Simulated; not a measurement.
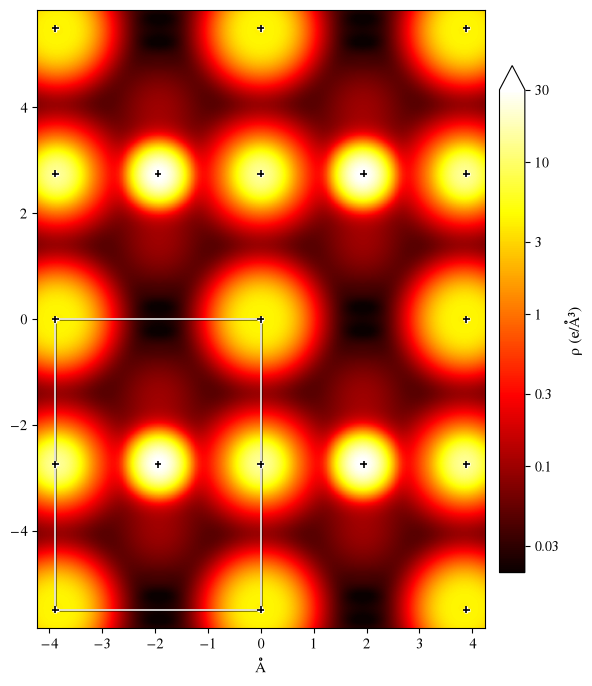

The valence pseudo-density on a plane through atoms (crosses mark nuclei in the plane).

Computed with an electronic-structure code, DFT PBE, scalar-relativistic, plane waves, PAW.

Candidates:
A. KMgF$_{3}$, a = 3.89 Å, b = 3.89 Å, c = 3.89 Å, α = 90.00°, β = 90.00°, γ = 90.00°. Space group Pm-3m; changed on purpose from its base cell (volume × 0.88); computed pressure about 11 GPa in this cell.
B. NbN, a = 4.42 Å, b = 4.42 Å, c = 4.42 Å, α = 90.00°, β = 90.00°, γ = 90.00°. Space group Fm-3m.
C. SrSnO$_{3}$, a = 4.11 Å, b = 4.11 Å, c = 4.11 Å, α = 90.00°, β = 90.00°, γ = 90.00°. Space group Pm-3m.

**Which candidate gave the map?**

Candidate A: KMgF$_{3}$ on the (11̄0) plane of the conventional cell, which holds K, Mg and F. Mg–F (1.94 Å): the density is about 0.39 e/Å³ at the midpoint. K–F (2.75 Å): the density is about 0.1 e/Å³ at the midpoint.

Timing: 3 timed runs behind this (inputs of 2 to 5 atoms) needed 3.5 to 83 s of wall time each, on one thread of Arm Neoverse V1 or Intel Xeon Platinum 8259CL (Skylake/Cascade Lake). The hosts were shared, so the times are rough. The program was a development build.
